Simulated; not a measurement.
Start from this file.

```
Al Ti
1.0
     3.95420    0.01017    0.04357
     0.01017    3.99761   -0.01410
     0.04357   -0.01410    3.90159
Al Ti
3 1
Direct
  0.03464 0.98077 0.48515
  0.00756 0.50664 0.00098
  0.52298 0.97840 0.00955
  0.50000 0.50000 0.50000
```

Say what kind of structure these coordinates give.

Composition: TiAl₃. The space group is P1: only translations remain. It is a distorted form of a primitive cubic structure, space group Pm-3m (No. 221) within 0.45 Å: Cu₃Au (L1₂) type. Content of the cell: 1 Ti, 3 Al (Z = 1).

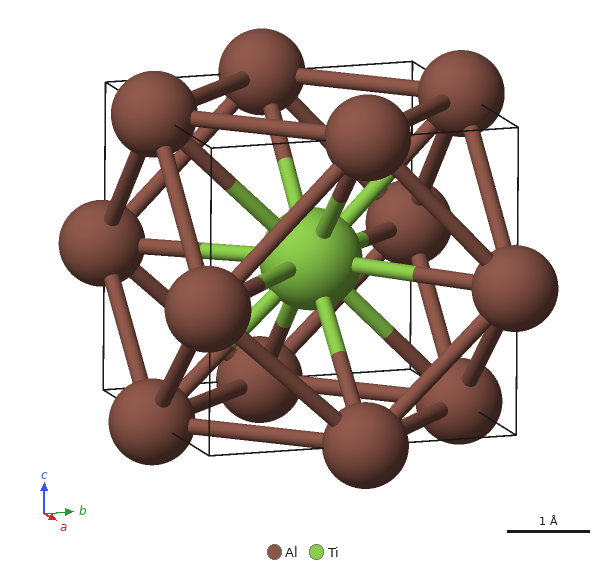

This ball-and-stick model is shown slightly off an axis. The wireframe shows the unit cell.

Source of the structure: a structure listed in the Materials Project. The cell was then strained or its atoms displaced on purpose. The program was used for an electronic-structure calculation on it.

At this level of theory the run's own cell isn't at rest (force components up to 0.8 eV/Å), so its distances can differ from those at equilibrium, the more so the softer the solid.

The PBEsol single point behind this (4 atoms in its input) took 34 s on one thread of Intel Xeon 6975P-C (Granite Rapids), with a peak memory of 1.1 GiB. The host was shared with other jobs. The program was a development build.
